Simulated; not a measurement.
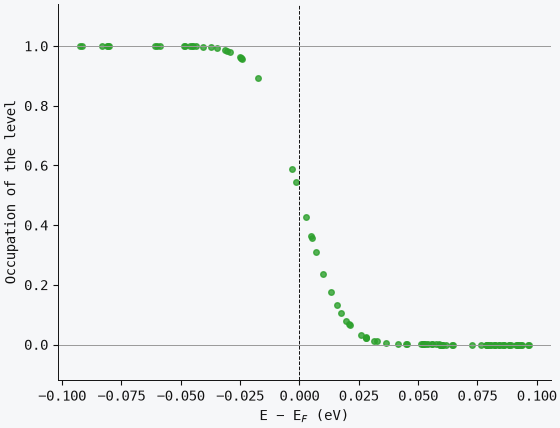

Occupations of the one-electron levels of the k mesh against their energy, from a run on ErCo₂Si₂, space group I4/mmm (No. 139), 5 atoms in the cell, with the program.

Name the smearing function and its width.

Answer. Gaussian smearing with a width of 0.02 eV. The occupations stay between 0 and 1 and die off fast, as an error function; the slope at the Fermi level is 1/(√π × width).

The run behind this (5 atoms in its input) took 4.4 min on one thread of Arm Neoverse V2, with a peak memory of 0.88 GiB. The host was shared, so the time is rough. The program was a development build.
